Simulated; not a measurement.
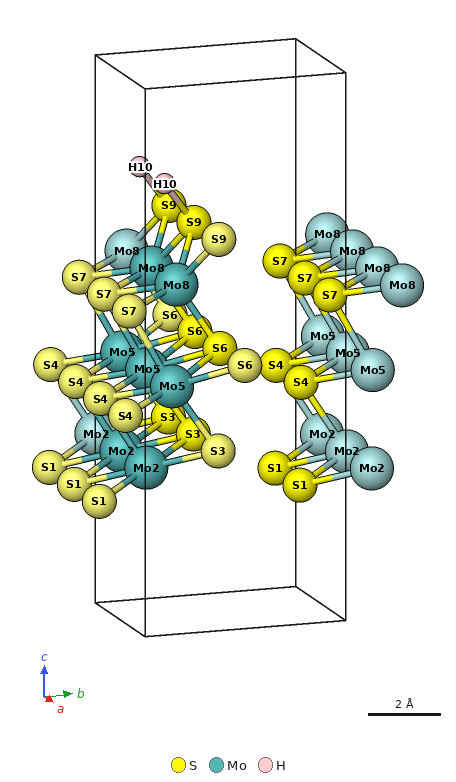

Fig. 1: The structure (ball-and-stick view of the 2 × 1 repeat of the cell, with the vacuum cut short, seen slightly off an axis; neighbours outside the cell are drawn fainter; atoms are numbered from 1 in the order of the input). An atom can appear more than once, as a periodic image.

**Mo3HS6: single-point calculation**

The run: single-point calculation of Mo3HS6 (slab, 10 atoms in the cell). Method and program: DFT PBEsol, scalar-relativistic, plane waves, PAW, no spin polarisation.

The structure derives from an entry of the Crystallography Open Database. It belongs to a series of runs on one base structure; here: H lifted by +0.70 A from its best place. Figures and captions count atoms from 1; the log counts them from 0 in places.

Input
```yaml
crystal:
  lattice:
    - [3.1204068985, 0.0, 0.0]
    - [-1.5602034492, 6.1523257957, 0.0]
    - [0.0, 0.0, 25.6597815141]
  atoms:
    - { symbol: S, position: [0.8927216587, 0.7854433174, 0.3312576919] }
    - { symbol: Mo, position: [0.532155393, 0.0643107859, 0.3568487551] }
    - { symbol: S, position: [0.1715891272, 0.3431782543, 0.3824398182] }
    - { symbol: S, position: [0.4248770516, 0.8497541032, 0.4354374436] }
    - { symbol: Mo, position: [0.0634283179, 0.1268429315, 0.4560351157] }
    - { symbol: S, position: [0.7047428115, 0.4094654124, 0.4861970894] }
    - { symbol: S, position: [0.9628665561, 0.9257405526, 0.5411345583] }
    - { symbol: Mo, position: [0.6028601598, 0.205722103, 0.5588565878] }
    - { symbol: S, position: [0.1730160878, 0.3460381128, 0.6172031673] }
    - { symbol: H, position: [0.3396827545, 1.1793714461, 0.6664526403] }
basis:
  ecutwfc: 420
kpoints:
  mp_grid: { grid: [10, 5, 1] }
hamiltonian:
  xc: pbesol
scf:
  occupations: { method: gaussian, width: 0.1 }
output:
  forces: true
  stress: true
  eigenvalues: true
  write_density: true
  write_potential: true
  elf: true
  volumetric_format: npy
efield:
  axis: 3
  dipole_correction: true
  ramp_width: 0.04
```

Hardware: 4 threads of Intel Xeon @ 2.50GHz (Skylake/Cascade Lake), 32 GiB of memory available, shared host.

Launch command:
```bash
dft run input.yaml --threads 4 --pin off --max-ram 10240MiB --backend cpu --events-out ev --progress --plain --runs-dir out
```

Output
```
Engine: dft, x86_64-unknown-linux-gnu
Pseudopotentials: kind: paw
Pseudopotential: S, paw, valence charge 6, recommended cutoff 420 eV (normal), S.paw
Pseudopotential: Mo, paw, valence charge 14, recommended cutoff 420 eV (normal), Mo.paw
Pseudopotential: H, paw, valence charge 1, recommended cutoff 420 eV (normal), H.paw
Functional definition: PBEsol
  exchange = pbesol_x
  correlation = pbesol_c
Crystal: 10 atoms, lattice volume = 492.610 Å³
Basis set: ecut = 420 eV, 9633 PW (Γ), exchange–correlation on 48×90×360 points (8 copies of the dense FFT grid, shifted against one another)
Bands: 50, of which v1, the nominal top of the filled ones, is band 40 counted from 1 (39 counted from 0)
Symmetry: 1 space group operations
Space group: P1 (ITA 1), of the structure as read, at distance tolerance 7.9e-5 Å
k-points: 26 of 50 (time reversal used)
Non-local potential: S, projectors of the file, l = 0: 2, l = 1: 2, l = 2: 2
Non-local potential: Mo, projectors of the file, l = 0: 3, l = 1: 2, l = 2: 2, l = 3: 1
Non-local potential: H, projectors of the file, l = 0: 2, l = 1: 1
PAW form: soft (Blöchl's): semilocal exchange-correlation on the pseudo side does not see the compensation charge
PAW frozen core: S, regenerated for the run's functional, and the local potential with it (the file was generated under x = pbe(κ = 0.804, μ = 0.2195149727645171), c = pbe(β = 0.06672455060314922))
PAW frozen core: Mo, regenerated for the run's functional, and the local potential with it (the file was generated under x = pbe(κ = 0.804, μ = 0.2195149727645171), c = pbe(β = 0.06672455060314922))
PAW one-centre angular grid: S, 110 points (default); XC on 64 Gauss nodes
PAW one-centre angular grid: Mo, 590 points (default); XC on 64 Gauss nodes
PAW one-centre angular grid: H, 110 points (default); XC on 64 Gauss nodes
Initial density: superposition of atomic densities (neutral atoms: chi_scale 0, normalization atom), corrected by the library's trained network
Initial wavefunctions: pseudopotential atomic-orbital guess
Functional: x = pbesol(κ = 0.804, μ = 0.12345679012345678), c = pbesol(β = 0.046)
SCF iter   1: F=—  HF=-20020.515448 eV  |F-HF|=—  |Δ(HF+E_count)|=         —  Δρ=6.97e-3  dr2=5.18e-1  ethr=1.77e-3  p=0.018 e·Å  D=6.54e-3 V/Å  ΔV_dip=-0.17 eV  dr2_dipole=5.11e-2  V_vac-E_F(+/−)=4.42/4.59 eV  ⟨swp⟩=9.4  Hψ=6500  notcnv=0
efield: sawtooth ramp at fractional position 0.9789 (placed from the atoms, in the widest stretch of the axis that holds none; the zero of the levels goes with the place), width 0.0400; the density the first Hamiltonian is built on has a dipole p = 0.018 e·Å; the dipole correction subtracts the counter field D = 6.54e-3 V/Å, which shifts the + side's vacuum level by -0.17 eV against the − side's; the planar-averaged density in the ramp window peaks in size at 5.3e-6 e/Å³
preconditioner: auto → LDOS  [metal: Δε(μ)=0.071 eV  Ē_g=7.362 eV  σ=0.100 eV  W_gap=0.37  n_scr=46 (ndim 8)  ℏωp=12.4 eV  f_vac=0.603  D(μ)=2.59/eV (n_scr^D=6)  β→1.0]
SCF iter   2: F=—  HF=-20020.578167 eV  |F-HF|=—  |Δ(HF+E_count)|=   6.27e-2  Δρ=9.71e-3  dr2=2.22e0  ethr=6.55e-4  p=0.069 e·Å  D=2.55e-2 V/Å  ΔV_dip=-0.65 eV  dr2_dipole=4.00e-1  V_vac-E_F(+/−)=4.49/5.14 eV  ⟨swp⟩=2.9  Hψ=2345  notcnv=0  defer=53  recentre
SCF iter   3: F=—  HF=-20020.470559 eV  |F-HF|=—  |Δ(HF+E_count)|=   1.08e-1  Δρ=2.60e-3  dr2=1.02e-1  ethr=6.55e-4  p=0.046 e·Å  D=1.68e-2 V/Å  ΔV_dip=-0.43 eV  dr2_dipole=1.52e-2  V_vac-E_F(+/−)=4.41/4.85 eV  ⟨swp⟩=2.0  Hψ=1873  notcnv=0  defer=53
SCF iter   4: F=—  HF=-20020.466678 eV  |F-HF|=—  |Δ(HF+E_count)|=   3.88e-3  Δρ=4.64e-4  dr2=2.07e-3  ethr=1.29e-4  p=0.057 e·Å  D=2.11e-2 V/Å  ΔV_dip=-0.54 eV  dr2_dipole=1.67e-4  V_vac-E_F(+/−)=4.40/4.95 eV  ⟨swp⟩=1.0  Hψ=1267  notcnv=0  defer=50
SCF iter   5: F=—  HF=-20020.466155 eV  |F-HF|=—  |Δ(HF+E_count)|=   5.24e-4  Δρ=1.28e-4  dr2=2.25e-4  ethr=2.62e-6  p=0.061 e·Å  D=2.23e-2 V/Å  ΔV_dip=-0.57 eV  dr2_dipole=5.39e-5  V_vac-E_F(+/−)=4.40/4.97 eV  ⟨swp⟩=2.6  Hψ=2421  notcnv=0  defer=50
SCF iter   6: F=—  HF=-20020.466186 eV  |F-HF|=—  |Δ(HF+E_count)|=   3.17e-5  Δρ=6.37e-5  dr2=7.78e-5  ethr=2.84e-7  p=0.061 e·Å  D=2.26e-2 V/Å  ΔV_dip=-0.58 eV  dr2_dipole=1.76e-5  V_vac-E_F(+/−)=4.39/4.97 eV  ⟨swp⟩=2.5  Hψ=1941  notcnv=0  defer=50
SCF iter   7: F=—  HF=-20020.466085 eV  |F-HF|=—  |Δ(HF+E_count)|=   1.02e-4  Δρ=1.85e-5  dr2=4.44e-6  ethr=9.85e-8  p=0.062 e·Å  D=2.27e-2 V/Å  ΔV_dip=-0.58 eV  dr2_dipole=1.57e-6  V_vac-E_F(+/−)=4.39/4.97 eV  ⟨swp⟩=1.5  Hψ=1474  notcnv=0  defer=46
SCF iter   8: F=—  HF=-20020.466086 eV  |F-HF|=—  |Δ(HF+E_count)|=   1.20e-6  Δρ=5.64e-6  dr2=2.39e-7  ethr=5.62e-9  p=0.062 e·Å  D=2.27e-2 V/Å  ΔV_dip=-0.58 eV  dr2_dipole=5.78e-9  V_vac-E_F(+/−)=4.39/4.97 eV  ⟨swp⟩=2.2  Hψ=1837  notcnv=0  defer=46
SCF iter   9: F=-20020.466086 eV  HF=-20020.466086 eV  |F-HF|=7.16e-8  |Δ(HF+E_count)|=   2.82e-7  Δρ=2.20e-6  dr2=3.99e-8  ethr=1.27e-10  p=0.062 e·Å  D=2.27e-2 V/Å  ΔV_dip=-0.58 eV  dr2_dipole=2.95e-10  V_vac-E_F(+/−)=4.39/4.97 eV  ⟨swp⟩=18.8  Hψ=10843  notcnv=0
SCF 1 converged in 9 iterations: F = -20020.466086 eV  dr2 = 3.99e-8
  greatest PAW one-centre occupation: 0.999 electrons in one spin orbital (limit 2), on the Mo atom at site 7 (counted from 0), in its partial waves of l = 0
```

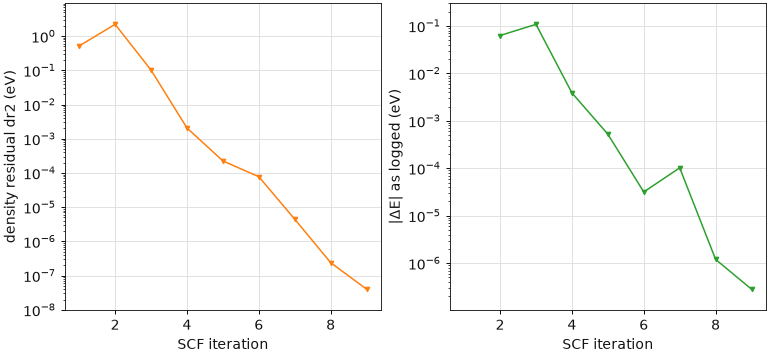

Fig. 2: Convergence of the self-consistent field: density residual dr2 and size of the energy change against the SCF iteration. The residual comes down, with one marked jump up, by a factor of about 4, at step 2.

```
WARN: The output density's exchange-correlation potential varies sharply where the density is thin. Do not read a vacuum level from v_tot or v_xc, or from such a field of the output density. On a cell that repeats whose density bears no net charge and no dipole along the vacuum's axis use v_es (v_loc + v_h of the components); under efield.dipole_correction with no amplitude use v_es + v_field, which holds any external_charges[].barrier, or the levels of the report's work_function block, which leave it out; under a non-zero efield.amplitude the vacuum is tilted and has no level; on a cell that repeats and bears such a dipole with no correction it is tilted too, and efield.dipole_correction with no amplitude gives each side of its ramp a level where efield: is served; in a cell that repeats whose density bears a net charge (total_charge, or a fill off its count) it is curved and has none; of a slab under crystal.periodic whose density bears no net charge use v_es, which has a level on each side, short of where the two are joined; of another it falls or rises all the way out and has none; of a slab beside external_charges read slab_vacuum_level instead, which it has where they leave it neutral. The grid or the basis barely resolves most such structure, and the values can differ between equally converged runs; as a rule a tighter scf.convergence.dr2_threshold does not remove it. Where the density itself ripples (under the LDA too) a higher basis.ecutwfc lessens it. The files hold the spikes' plane waves up to the density's cutoff. Files: v_tot_of_output_density and the like, and their columns of v_z.tsv (output.write_potential); v_xc_of_output_density and the like, and their columns of v_comp_z.tsv (output.write_potential_components). Measured: with its Gaussian average of σ = 0.25 Å subtracted twice, the exchange-correlation potential is over 0.1 eV at 875 of the grid points where the equally averaged density (valence and model cores) is under 1e-3 e/Å³, and 0.547 eV at the most among them, at an averaged density of 6.8e-4 e/Å³. The input density's (outcome.potential() and, of a run that writes arrays, v_tot and v_xc) is over 0.1 eV, so measured, at 1058 points of its own thin density, 0.550 eV at the most. See output.write_potential in the manual, Limitations
SCF converged after 9 iterations
Free energy (F): -20020.466086 eV
Harris-Foulkes:  -20020.466086 eV  (|F-HF|=7.16e-8)
Internal energy: -20020.451230 eV  (E = F + TS)
E sigma→0 (E₀):  -20020.458658 eV
Entropy (-TS):   -0.014856 eV (-1.486 meV/atom)
Fermi energy:    0.504168 eV
Dipole field:    D = 0.022744 V/Å  (p = 0.061918 e·Å, saw-weighted, corrected)
Work function:   Φ+ = 4.3899 eV   Φ− = 4.9735 eV
Levels:          The Fermi level and band energies are counted from a zero that moves with the ramp; work functions are not
--- Per-component energies (eV) ---
  E_band       = -1280.330032
  E_kinetic    = 1974.652214
  E_local      = -64050.114845  (includes V_loc(G=0)·N_el)
  E_nonlocal   = 608.367918
  E_hartree    = 30933.817258
  E_xc         = -1129.406957
  E_vxc        = -1216.618922  (∫ρ·V_xc dr)
  E_paw        = -12936.912527  (= ΣΔE_a)
  E_vpaw       = -465.865331  (= ΣTr[D̂ρ^β])
  E_aug_tail   = -0.000751  (compensation charges beyond the density's cutoff)
  E_efield     = 0.000704  (sawtooth field / dipole correction)
  E_vefield    = 1.621938  (∫n·V_field dr)
  E_ewald      = 24578.146162
  E_core_change = 0.999594  (= ΣΔE_core)
  E_smearing   = -0.014856  (= −TS)
  E_closure    = 0.000000  (closes the sum)
  Σ components = -20020.466086   (vs F -20020.466086, Δ=0.00e0)
--- Forces (eV/Å), atoms counted from 1 ---
  atom   1  S      0.01842579     1.52450306    -0.54548736
  atom   2  Mo     0.03554022    -2.79696368     2.80858418
  atom   3  S     -0.00170396     0.83873962    -1.22773636
  atom   4  S     -0.00613106     0.29651199    -1.16700528
  atom   5  Mo     0.03864704     0.11931370     0.11071984
  atom   6  S      0.14301819     0.04068410    -0.09687619
  atom   7  S      0.10512257     0.17185576     0.01483215
  atom   8  Mo    -0.30772053    -0.73469393    -0.40224010
  atom   9  S      0.83884185    -0.69360349     2.35740632
  atom  10  H     -0.86404950     1.23366620    -1.85223673
  max |Σ_I F_I| component: 3.95e-5 eV/Å
--- Stress (GPa, compression-positive) ---
       -0.656507       0.268063      -0.588940
        0.268063      -0.610926       0.896878
       -0.588940       0.896878      -1.242910
  P = ⅓ Tr σ = -0.8368 GPa (-8.368 kbar)
--- Band table (eV; the first three rows and the last of 26) ---
  k-point 0: bands = ["-61.0472", "-60.8818", "-60.7368", "-35.3455", "-35.2204", "-35.0808", "-35.0758", "-35.0602", "-34.8882", "-34.8528", "-34.8425", "-34.7822", "-14.3228", "-13.5756", "-13.0451", "-12.9429", "-12.7098", "-11.8038", "-6.1790", "-5.7913", "-5.4267", "-5.1456", "-4.6151", "-4.2426", "-3.7877", "-3.3626", "-3.2986", "-3.2148", "-2.8113", "-2.5485", "-2.1524", "-1.6765", "-1.4564", "-1.2956", "-1.1060", "-0.8674", "-0.6679", "-0.4322", "-0.4148", "0.0337", "0.6223", "0.6593", "1.5292", "1.8049", "1.8852", "2.4416", "2.6502", "2.7105", "3.7239", "3.8936"]
  k-point 1: bands = ["-61.0472", "-60.8818", "-60.7368", "-35.3455", "-35.2204", "-35.0809", "-35.0758", "-35.0602", "-34.8882", "-34.8528", "-34.8425", "-34.7822", "-14.2421", "-13.5519", "-13.0987", "-12.9777", "-12.7276", "-11.8714", "-5.9795", "-5.8547", "-5.4289", "-5.0507", "-4.5222", "-4.2487", "-3.7457", "-3.3766", "-3.2916", "-3.1947", "-2.8179", "-2.7684", "-2.1547", "-1.7858", "-1.5663", "-1.4657", "-1.1921", "-0.7356", "-0.6721", "-0.4326", "-0.2603", "0.0817", "0.5888", "0.6094", "1.5721", "1.8302", "1.8680", "2.4183", "2.5915", "2.6977", "3.8040", "3.9480"]
  k-point 2: bands = ["-61.0472", "-60.8818", "-60.7368", "-35.3455", "-35.2204", "-35.0809", "-35.0758", "-35.0603", "-34.8883", "-34.8528", "-34.8425", "-34.7822", "-14.0633", "-13.5012", "-13.3399", "-12.9470", "-12.7348", "-11.9914", "-6.0401", "-5.5650", "-5.2495", "-4.8812", "-4.4721", "-4.3381", "-3.6296", "-3.4006", "-3.3510", "-3.2225", "-3.1396", "-2.7683", "-2.2352", "-2.0255", "-1.6140", "-1.4848", "-1.2129", "-0.8335", "-0.6525", "-0.4638", "-0.1107", "0.2577", "0.5143", "0.5380", "1.5834", "1.7744", "2.0116", "2.3811", "2.4491", "2.6734", "3.8706", "4.0792"]
  k-point 25: bands = ["-61.0220", "-60.8553", "-60.7143", "-35.4010", "-35.3142", "-35.2325", "-35.1431", "-35.0480", "-35.0107", "-34.9890", "-34.8851", "-34.8335", "-12.7740", "-12.6458", "-12.4630", "-12.3164", "-12.1832", "-11.2981", "-6.2611", "-6.0894", "-5.6368", "-5.0631", "-4.9660", "-4.6042", "-4.2700", "-4.0270", "-3.9313", "-3.6910", "-3.5152", "-3.2960", "-3.0349", "-2.8471", "-2.5993", "-2.3625", "-2.1649", "-1.4652", "-1.2988", "-0.1466", "0.3267", "0.8418", "1.0319", "1.6661", "1.8694", "2.2324", "2.4363", "2.5894", "2.6888", "2.9775", "3.3793", "4.5884"]
```

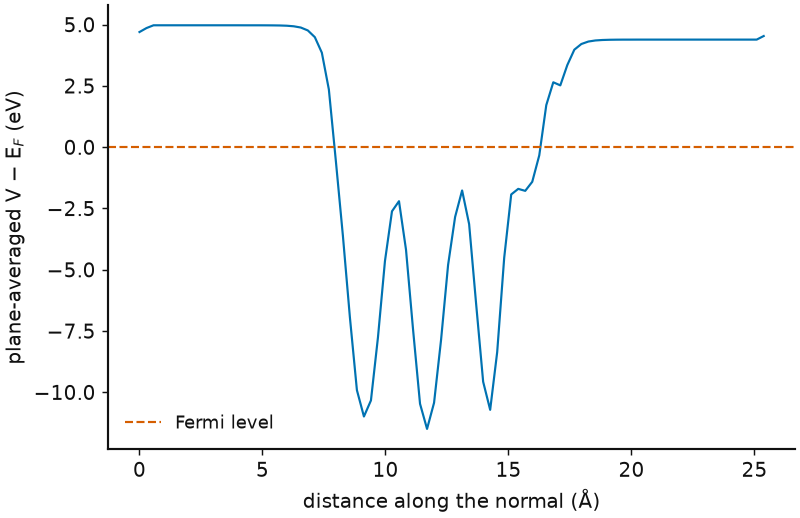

Fig. 3: Plane average of the electrostatic potential energy of an electron across the cell, from the Fermi level. The vacuum level lies 4.39 eV above the Fermi level on the upper side and 4.97 eV on the lower.

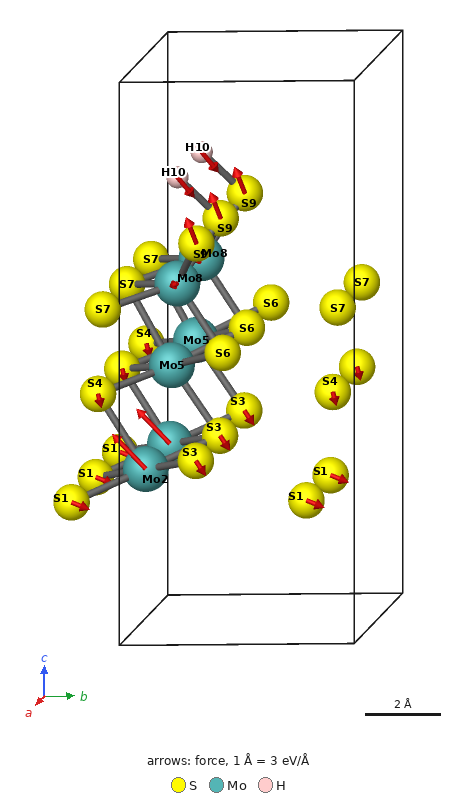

Fig. 4: Forces on the atoms as red arrows (ball-and-stick view of the 2 × 1 repeat of the cell, with the vacuum cut short, seen slightly off an axis; bonded neighbours outside the cell are drawn too; atoms are numbered from 1 in the order of the input); the smallest are left out. The largest act on Mo2 (3.96 eV/Å); S9 (2.60 eV/Å); H10 (2.39 eV/Å); S1 (1.62 eV/Å), among others. The geometry is not a stationary point of this energy.

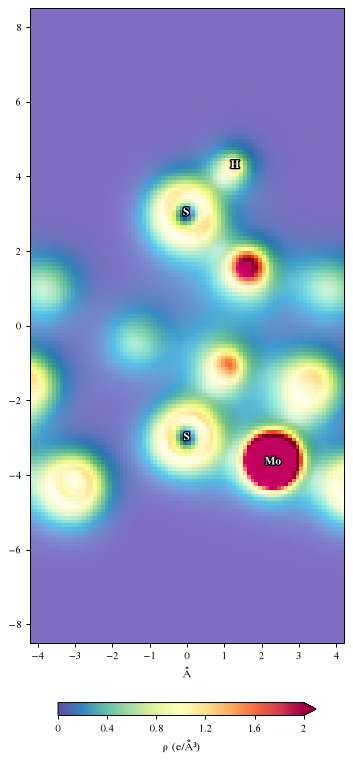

Fig. 5: Valence pseudo-density on the (110) plane of the calculation cell, a cut from vacuum to vacuum. S–H (1.80 Å): ρ is about 0.75 e/Å³ halfway, with its minimum of 0.58 e/Å³ about 1.2 Å from S. Mo–S (2.41 Å): ρ is about 0.57 e/Å³ halfway. The density dies away to nearly zero in the vacuum. The plotted fields are those of the smooth pseudo-waves, so they aren't physical inside the PAW spheres.

Summary

- outcome: converged
- electrons treated: 79
- free energy: −20020.4661 eV
- work function, top face: 4.39 eV
- work function, bottom face: 4.97 eV
- Fermi energy: 0.504 eV
- gap on the k-point mesh: none (metallic)
- work function (upper face): 4.39 eV
- largest force (length of the vector): 3.964 eV/Å
- wall time: 18 s (CPU time 71 s)
- peak memory: 1.2 GiB

Notes

Warnings of the run: the exchange-correlation potential is rough where the density is thin. The cell holds an odd number of electrons but the run has no spin polarisation.
